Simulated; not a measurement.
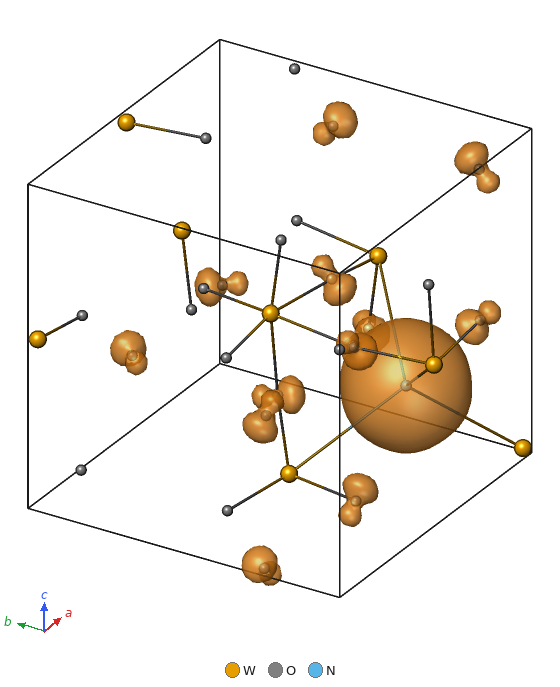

The picture shows: W8NO24 (cell with a defect). Isosurfaces of the spin density at +0.02 (orange) and −0.02 e/Å³ (purple), seen at an oblique angle. Sticks mark near contacts.

Hubbard U of 6.2 eV on W d only; spin-polarised.

Computed with DFT PBE+U, scalar-relativistic, plane waves, PAW.

In a PAW calculation such maps are meaningful between the atoms, not at the nuclei.

```yaml
crystal:
  lattice:
    - [0.00000, -7.65439, 0.00000]
    - [7.65439, 0.00000, 0.00000]
    - [0.00000, 0.00000, 7.65439]
  atoms:
    - { symbol: W, position: [0.01959, 0.98037, 0.51840] }
    - { symbol: W, position: [0.98290, 0.01704, 0.01744] }
    - { symbol: W, position: [0.51864, 0.01697, 0.48178] }
    - { symbol: W, position: [0.48194, 0.98036, 0.98083] }
    - { symbol: W, position: [0.98293, 0.48132, 0.48180] }
    - { symbol: W, position: [0.01953, 0.51799, 0.98085] }
    - { symbol: W, position: [0.48198, 0.51793, 0.51847] }
    - { symbol: W, position: [0.51857, 0.48131, 0.01751] }
    - { symbol: O, position: [0.98691, 0.98340, 0.25257] }
    - { symbol: O, position: [0.01829, 0.01182, 0.75316] }
    - { symbol: O, position: [0.51467, 0.98297, 0.24670] }
    - { symbol: O, position: [0.48324, 0.01229, 0.74614] }
    - { symbol: O, position: [0.98733, 0.51491, 0.24666] }
    - { symbol: O, position: [0.01781, 0.48646, 0.74610] }
    - { symbol: O, position: [0.51422, 0.51536, 0.25259] }
    - { symbol: O, position: [0.48367, 0.48598, 0.75316] }
    - { symbol: O, position: [0.24723, 0.51622, 0.48689] }
    - { symbol: O, position: [0.25429, 0.51662, 0.01233] }
    - { symbol: O, position: [0.74779, 0.48569, 0.51543] }
    - { symbol: O, position: [0.75370, 0.48540, 0.98385] }
    - { symbol: O, position: [0.25428, 0.98203, 0.48645] }
    - { symbol: O, position: [0.24726, 0.98171, 0.01280] }
    - { symbol: O, position: [0.75371, 0.01264, 0.51585] }
    - { symbol: O, position: [0.74782, 0.01300, 0.98342] }
    - { symbol: O, position: [0.48463, 0.24622, 0.01354] }
    - { symbol: O, position: [0.48495, 0.25209, 0.48581] }
    - { symbol: O, position: [0.01691, 0.25212, 0.01306] }
    - { symbol: O, position: [0.01657, 0.24618, 0.48622] }
    - { symbol: O, position: [0.51383, 0.74566, 0.98213] }
    - { symbol: O, position: [0.51348, 0.75268, 0.51717] }
    - { symbol: O, position: [0.98765, 0.75269, 0.98258] }
    - { symbol: O, position: [0.98799, 0.74563, 0.51664] }
    - { symbol: N, position: [0.75077, 0.24917, 0.24964] }
```

### Describe the spin distribution.

The largest spin moments sit on N: +2.5 μB in one cell of 33 atoms: a single local moment. The cell of the calculation (33 atoms) carries 3.0 μB of net spin moment. Only one sign reaches the isovalue.

The PBE+U relaxation behind this (33 atoms in its input) needed 14 min on 4 threads of Intel Xeon at 2.5 GHz (Skylake/Cascade Lake), with a peak memory of 1.9 GiB. Launch command: `dft run input.yaml --threads 4 --pin off --max-ram 10240MiB --backend cpu --events-out ev --progress --plain --runs-dir out`. The host was shared, and the program was a development build.
